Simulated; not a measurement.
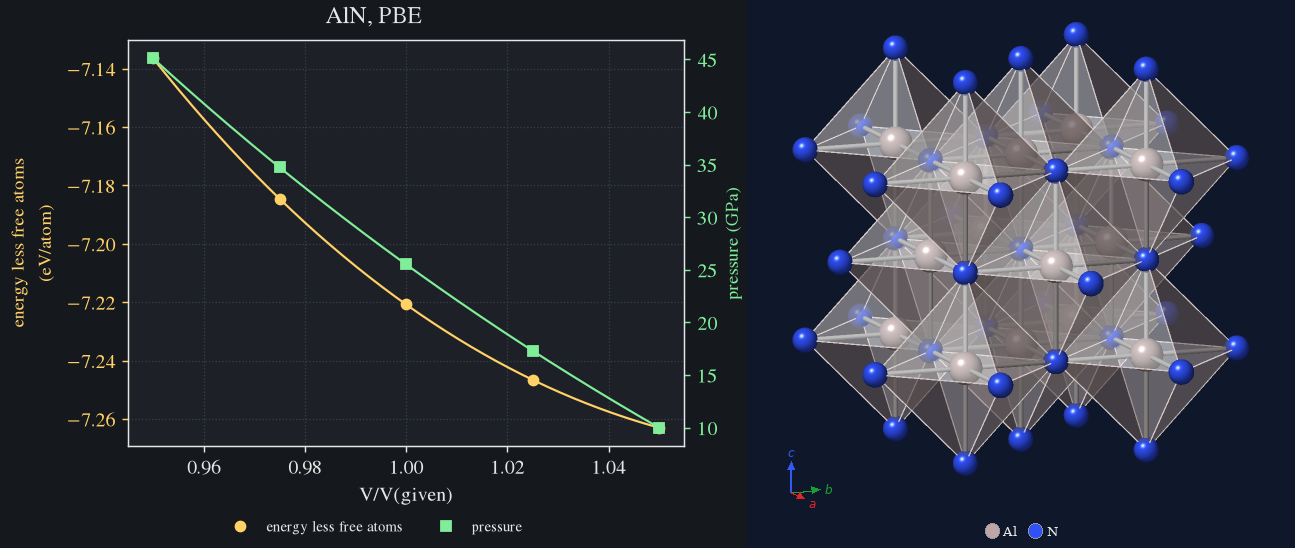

The figure shows the energy less free atoms and pressure against V/V(given) for AlN, space group Fm-3m (No. 225). The conventional cell is drawn beside the plot.

Cell as given: a = 2.797 Å, b = 2.797 Å, c = 2.797 Å, α = 60.00°, β = 60.00°, γ = 60.00°; 2 atoms.

How it was computed, with an electronic-structure code: periodic Kohn-Sham DFT of a crystal at fixed atoms, scaled to the stated factor times the given cell; pressure positive in compression, energy less spherical unpolarised free atoms. Level: PBE.

- method: all-electron LAPW
- relativity: scalar
- k mesh: 10×10×10
- occupations: Fermi–Dirac
- smearing width: 0.02 eV
- basis error target: 1 (meV/atom)
- nucleus: Gaussian

V(given) is 7.74 Å³/atom.

**What does the energy less free atoms do across the range?**

It falls from −7.1365 eV/atom at V/V(given) 0.950 to −7.2630 eV/atom at 1.050.

**What does the pressure do across the range?**

It falls from 45.1 GPa at V/V(given) 0.950 to 10.0 GPa at 1.050.

Note: the volumes run don't bracket the minimum of the energy, so any equilibrium value is extrapolated.

Timing: 5 timed runs behind this (inputs of 2 atoms) took 5.1 to 7.7 s of wall time each (median 5.3 s), on one thread (processor not recorded). The program was a development build.
